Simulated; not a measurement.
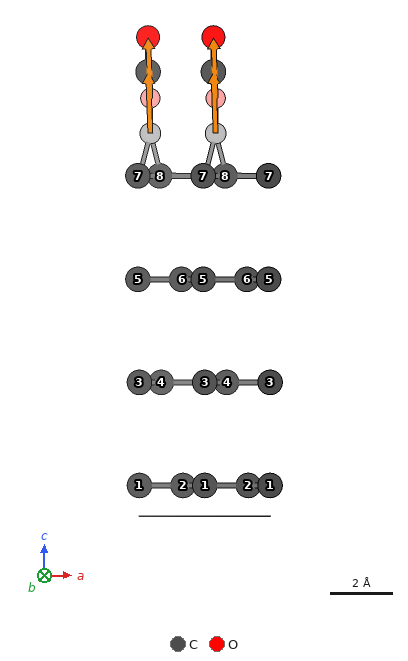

A constrained relaxation of a slab of composition C$_{9}$O (cut from the P6_3/mmc phase). The starting structure is drawn faded, the final one solid; orange arrows show the displacements, at their true length.

The picture is a ball-and-stick view of the 2 × 2 repeat of the cell, outlined in the plane, without the vacuum, seen along the b axis.

Case: CO put at a bridge C-C site. The slab is the (0 0 1) face of C with CO on it. 4 atoms are held fixed.

The calculation used DFT PBE+D3(BJ), scalar-relativistic, plane waves, PAW. (plane-wave cutoff 420 eV; k-point mesh 12 × 12 × 1; occupations gaussian; smearing width 0.1 eV; no spin polarisation; dipole correction; atoms relaxed in a fixed cell; force threshold 0.03 eV/Å; at most 70 steps)

Question: What did the optimiser do to the structure, and how much energy did it gain?

Answer: Over 32 accepted moves (33 points after the start) the energy falls by 3.132 eV per cell of the calculation. Largest force component: 4 eV/Å at the start, 0.015 eV/Å at the end. The line search rejected the trial step at point 32 of the run, counted from 0. The forces were under the threshold at step 28 (counted from 0), but the run went on from there. The largest moves, 2.02 Å, are those of C and O atoms. Largest moves by element: C 2.02 Å, O 2.00 Å. The cell doesn't change. Near-neighbour distances that change, for instance: C–C 1.570 → 3.479 Å, C–O 1.150 → 1.134 Å. Near contacts open, among them: C–C (1.57 → 3.46 Å), C–C (1.57 → 3.48 Å).

Limits of the set-up: the periodic images lie only 2.5 Å apart, so the values are limited by the cell's size.

Timing: the PBE+D3(BJ) relaxation behind this (10 atoms in its input) took 5.5 min on 2 threads of AMD EPYC 7R43 (Zen 3), with a peak memory of 0.66 GiB. The command was `dft run input.yaml --threads 2 --pin off --max-ram 5120MiB --backend cpu --events-out ev --progress --plain --runs-dir out`. The host was shared, and the program was a development build.
